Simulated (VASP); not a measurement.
# Two runs on Al

System: Al (P-1, 1 atom in the cell).
Method of run 1: Kohn-Sham DFT of a periodic cell, PBEsol, VASP PAW PBE potentials, minimal, no spin polarisation (VASP 6.6.1).

The structure derives from an entry of the Crystallography Open Database. 

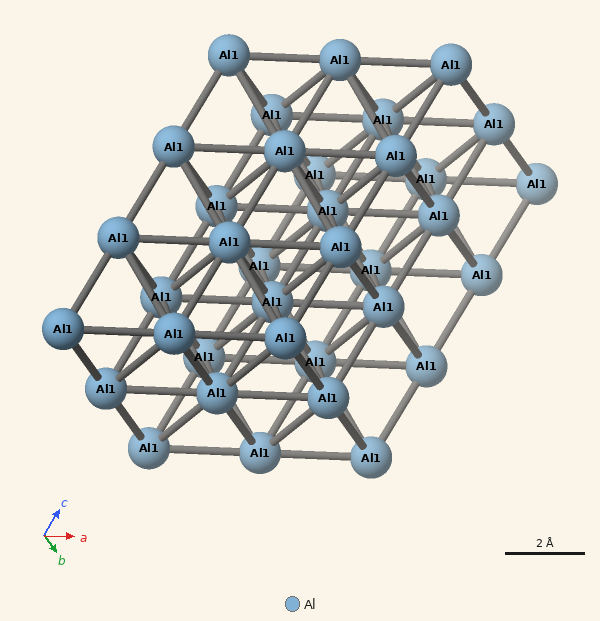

The input geometry (ball-and-stick view of the reduced cell, repeated 2 × 2 × 3, seen at an oblique angle; atoms are numbered from 1 in the order of the input).

### INCAR, run 1
```
ALGO = Normal
EDIFF = 1E-6
ENCUT = 500
GGA = PS
ISIF = 2
ISMEAR = 1
LASPH = T
LCHARG = F
LREAL = F
LWAVE = F
NELM = 100
PREC = Accurate
SIGMA = 0.1
```

### KPOINTS, run 1
```
k-points
0
Gamma
  8 8 8
```

### POSCAR, run 1
```
Al
1.0
   -0.0343520000      2.0153070000      2.0467120000
    2.0025700000      0.0004140000      2.0119460000
    2.0214820000      1.9994530000     -0.0184970000
Al
1
Direct
   -0.0029370000      0.0040620000      0.0079130000
```

Launched with:
```bash
cat potpaw_PBE.64/Al/POTCAR > POTCAR
mpirun -np 1 vasp_std > vasp.out
```

Hardware: 1 thread of Intel Xeon @ 2.50GHz (Skylake/Cascade Lake), 128 GiB of memory available, shared host.

### OSZICAR and lines of OUTCAR (run 1)
```
N       E                     dE             d eps       ncg     rms          rms(c)
DAV:   1    -0.215263258955E+01   -0.21526E+01   -0.84604E+02  2790   0.316E+02
DAV:   2    -0.409619484143E+01   -0.19436E+01   -0.17781E+01  3365   0.295E+01
DAV:   3    -0.411240067815E+01   -0.16206E-01   -0.16200E-01  3425   0.317E+00
DAV:   4    -0.411245101564E+01   -0.50337E-04   -0.50338E-04  3410   0.168E-01
DAV:   5    -0.411245133074E+01   -0.31511E-06   -0.31399E-06  3470   0.111E-02    0.139E+00
DAV:   6    -0.409580644050E+01    0.16645E-01   -0.21033E-03  3050   0.309E-01    0.792E-01
DAV:   7    -0.408449260906E+01    0.11314E-01   -0.58311E-03  3025   0.495E-01    0.165E-01
DAV:   8    -0.408447918913E+01    0.13420E-04   -0.30883E-05  3405   0.568E-02    0.918E-03
DAV:   9    -0.408447841853E+01    0.77060E-06   -0.51889E-07  3165   0.520E-03
   1 F= -.40844784E+01 E0= -.40844337E+01  d E =-.134292E-03
[... from OUTCAR:]
  free energy    TOTEN  =        -4.08447842 eV
  energy without entropy =       -4.08434413  energy(sigma->0) =       -4.08443365
 E-fermi :   7.7822     XC(G=0): -10.2331     alpha+bet :-14.7843
  free  energy   TOTEN  =        -4.0844784185 eV
  energy  without entropy=       -4.0843441265  energy(sigma->0) =       -4.08443365
```

The input of run 2 differs as follows (lines with − go, lines with + come):
```diff
-ALGO = Normal
+ALGO = Fast
```

Predict how the results change.

Both reach the same energy, so the change doesn't alter the result. The SCF takes 10 iterations against 9.

### OSZICAR and lines of OUTCAR (run 2)
```
N       E                     dE             d eps       ncg     rms          rms(c)
DAV:   1    -0.215263258955E+01   -0.21526E+01   -0.84604E+02  2790   0.316E+02
DAV:   2    -0.409619484143E+01   -0.19436E+01   -0.17781E+01  3365   0.295E+01
DAV:   3    -0.411240067815E+01   -0.16206E-01   -0.16200E-01  3425   0.317E+00
DAV:   4    -0.411245101564E+01   -0.50337E-04   -0.50338E-04  3410   0.168E-01
DAV:   5    -0.411245133074E+01   -0.31511E-06   -0.31399E-06  3470   0.111E-02    0.139E+00
RMM:   6    -0.409580213933E+01    0.16649E-01   -0.16750E-03  2606   0.304E-01    0.804E-01
RMM:   7    -0.408446664475E+01    0.11335E-01   -0.49198E-03  2769   0.511E-01    0.134E-01
RMM:   8    -0.408447598320E+01   -0.93385E-05   -0.18879E-04  2789   0.130E-01    0.288E-02
RMM:   9    -0.408447919580E+01   -0.32126E-05   -0.32927E-05  2909   0.577E-02    0.144E-02
RMM:  10    -0.408447870473E+01    0.49107E-06   -0.63490E-06  2956   0.248E-02
   1 F= -.40844787E+01 E0= -.40844340E+01  d E =-.134250E-03
[... from OUTCAR:]
  free energy    TOTEN  =        -4.08447870 eV
  energy without entropy =       -4.08434445  energy(sigma->0) =       -4.08443395
 E-fermi :   7.7823     XC(G=0): -10.2331     alpha+bet :-14.7843
  free  energy   TOTEN  =        -4.0844787047 eV
  energy  without entropy=       -4.0843444546  energy(sigma->0) =       -4.08443395
```

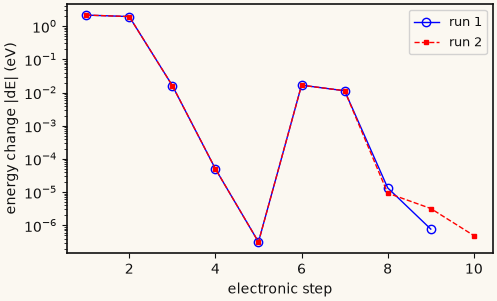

Convergence of the two runs: energy change |dE| against the electronic step. Run 1 takes 9 steps in all, and run 2 takes 10.

### The two runs side by side

```tsv
quantity	run 1	run 2
outcome	converged	converged
free energy per atom (eV)	−4.0845	−4.0845
gap on the mesh (eV)	0.00	0.00
pressure (GPa)	−1.79	−1.79
largest force (eV/Å)	0.000	0.000
SCF iterations	9	10
irreducible k-points	260	260
plane waves at Γ	434	434
```

Of two timed runs behind this (PBEsol single point), the shorter took 9.6 s of wall time and the longer 11 s, on one MPI rank of Intel Xeon Platinum 8259CL (Skylake/Cascade Lake). The machines were shared with other jobs, which can slow a run.
